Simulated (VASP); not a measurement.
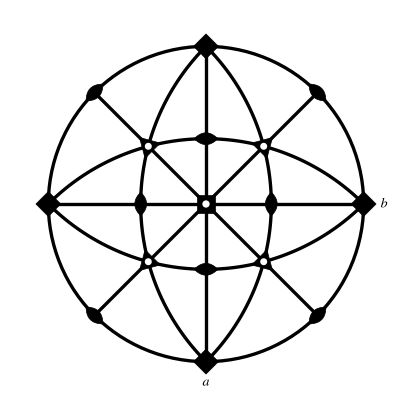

Stereographic projection: heavy lines are mirror planes (a heavy rim: a mirror in the plane of the page); lens, triangle, square and hexagon are 2-, 3-, 4- and 6-fold axes, a lens in an open square is −4, a triangle in an open hexagon −6; thin dashed diameters join the ends of axes that lie in the page; a small open circle marks inversion. The c axis points at the viewer. Computed from the symmetry operations of a computed or model structure of composition TiPbO3.

Name the crystal class.

m-3m (Oh), order 48, cubic system: three fourfold axes, four threefold axes, six twofold axes, nine mirror planes, an inversion centre.

Can such a crystal be piezoelectric, pyroelectric or chiral?

It is centrosymmetric, so neither piezoelectric nor pyroelectric; it is not chiral.

Timing: the AM05 cell relaxation behind this (5 atoms in its input) needed 4.2 min on one MPI rank of Intel Xeon Platinum 8259CL (Skylake/Cascade Lake). The command was `mpirun -np 1 vasp_std > vasp.out`. The host was shared with other jobs, which can slow a run.
